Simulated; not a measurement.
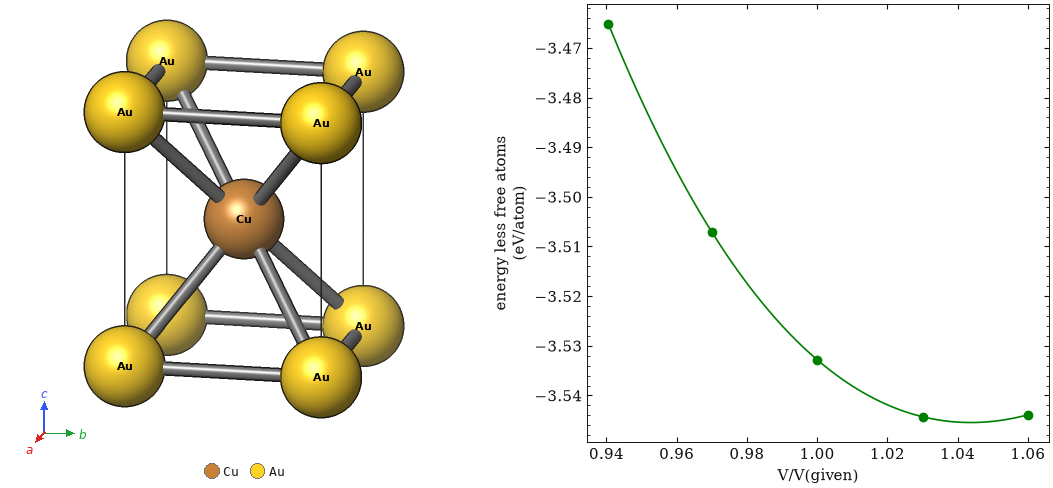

The figure shows the energy less free atoms against V/V(given) for CuAu, space group P4/mmm (No. 123). The conventional cell is drawn beside the plot.

Structure:
```cif
data_structure
_symmetry_space_group_name_H-M 'P 1'
_symmetry_Int_Tables_number 1
_cell_length_a 2.8000
_cell_length_b 2.8000
_cell_length_c 3.6700
_cell_angle_alpha 90.000
_cell_angle_beta 90.000
_cell_angle_gamma 90.000
_cell_volume 28.77
loop_
_atom_site_label
_atom_site_type_symbol
_atom_site_fract_x
_atom_site_fract_y
_atom_site_fract_z
_atom_site_occupancy
Cu1 Cu 0.50000 0.50000 0.50000 1
Au1 Au 0.00000 0.00000 0.00000 1
```

Calculation: periodic Kohn-Sham DFT of a crystal at fixed atoms, scaled to the stated factor times the given cell; pressure positive in compression, energy less spherical unpolarised free atoms. Level: PBE, no spin-orbit coupling.

- method: all-electron LAPW
- relativity: scalar
- k mesh: 12×12×9
- occupations: Fermi–Dirac
- smearing width: 0.08 eV
- basis error target: 0.5 (meV/atom)
- nucleus: Gaussian

V(given) is 14.39 Å³/atom.

From this curve and the settings, what does the calculation give for the pressure at the same points?

The pressure falls from 19.4 GPa at V/V(given) 0.941 to −2.1 GPa at 1.060, and changes sign near 1.044.

| V/V(given) | pressure (GPa) |
| --- | --- |
| 0.941 | 19.4 |
| 0.970 | 12.5 |
| 1.000 | 6.7 |
| 1.030 | 1.9 |
| 1.060 | −2.1 |

Keep in mind: no spin-orbit coupling on heavy atoms; the atomic fractions, and in a volume scan the shape, are frozen while scaling, which makes layered, chain and framework solids too stiff.

Time and hardware: 5 timed runs behind this (inputs of 2 atoms) took 54 to 65 s of wall time each (median 59 s), on one thread (processor not recorded). The program was a development build.
